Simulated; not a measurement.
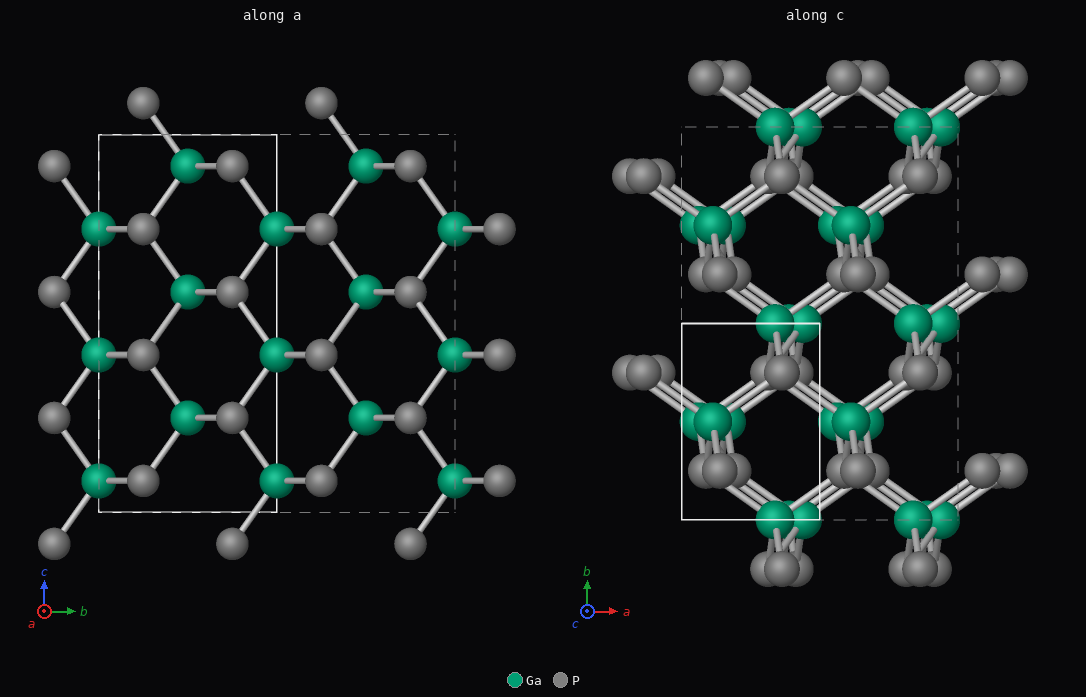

The crystal in a ball-and-stick representation, seen along the a axis and along the c axis. One conventional unit cell is drawn solid; the view covers 2×2×1 cells. Some atoms of the next cells are drawn as well.

GaP, space group P2_1 (No. 4), a = 3.85 Å, b = 5.45 Å, c = 11.62 Å, α = 90.00°, β = 95.71°, γ = 90.00°.

Electronic-structure method: unnamed code, DFT r2SCAN, scalar-relativistic, plane waves, PAW. Parameters: a kinetic-energy cutoff of 500 eV, k-points about 0.23 Å⁻¹ apart, Gaussian smearing of 0.05 eV, no spin polarisation.

**How large a gap does the method give, if there is one?**

A semiconductor at this level, with a gap of 0.81 eV on the k-mesh (the true edges may lie between mesh points, so the gap can be somewhat smaller).

**State the hydrostatic pressure.**

The computed pressure is -0.5 GPa (stretched: it would shrink). The stress isn't hydrostatic: its largest component is 5.0 GPa in size.

Source of the structure: a structure as deposited in the Crystallography Open Database. The cell was then strained or its atoms displaced on purpose. A calculation with the program used it as input.

At this level of theory the run's own cell isn't at rest (forces up to 1.4 eV/Å), so its distances can differ from those at equilibrium, the more so the softer the solid.

Run time: the r2SCAN single point behind this (12 atoms in its input) took 59 s of wall time on 2 threads of Arm Neoverse V2, with a peak memory of 1.1 GiB. The command was `dft run input.yaml --threads 2 --pin off --max-ram 5120MiB --backend cpu --events-out ev --progress --plain --runs-dir out`. The host was shared, so the time is rough. The program was a development build.
